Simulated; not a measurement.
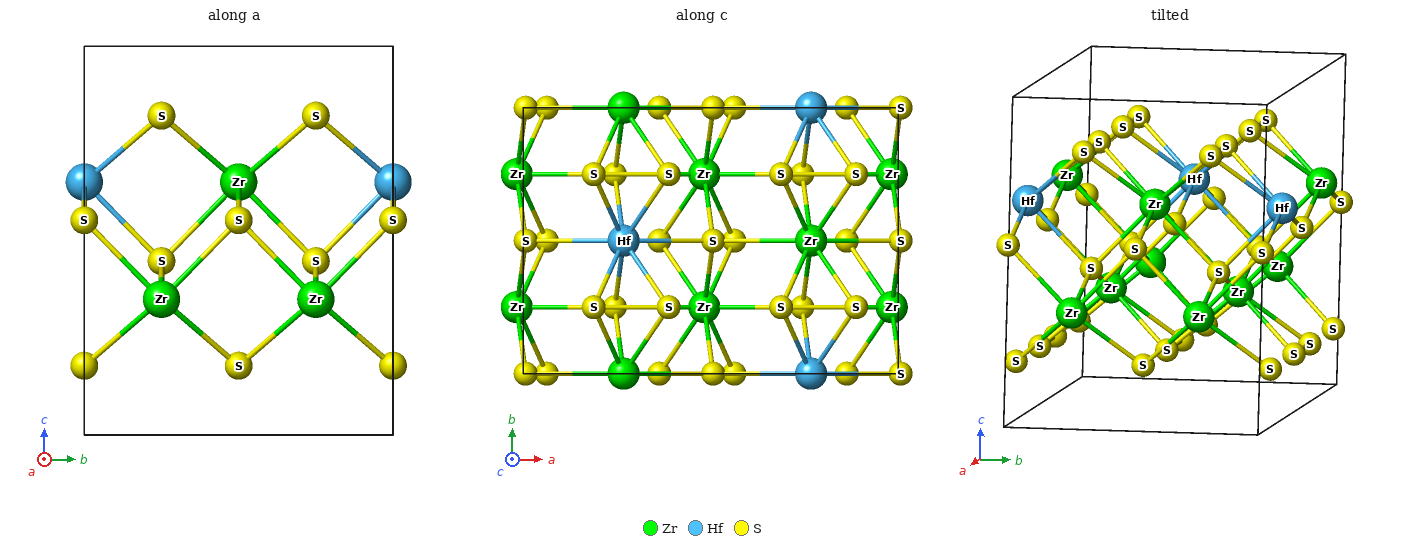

An orthographic ball-and-stick view of the structure, along the a axis, along the c axis and slightly off an axis. The outline marks the conventional unit cell.

The composition is HfZr3S12.

### Describe the environment of the Zr atoms.

Eight S. Some metal-metal contacts may not be counted.

### Give the coordination environment of Hf.

Each Hf has eight S. Some metal-metal contacts may not be counted.

### Does the bonding give isolated units, chains, sheets or a framework?

The contacts within bonding distance build HfZr3S12 layers parallel to (001).

Provenance: a structure listed in the Materials Project, with elements exchanged, so it need not be a known form of the compound. Earlier steps of the study, as a rule a relaxation of our own, may have changed the cell and positions, so they can lie some per cent off the listed ones. It was set up as input for a calculation with the program.

Cost: the r2SCAN cell relaxation behind this (16 atoms in its input) was stopped at its time limit after 8.4 min of wall time on 2 threads of AMD EPYC 7R43 (Zen 3), with a peak memory of 2 GiB. The host was shared, so the time is rough. The program was a development build.
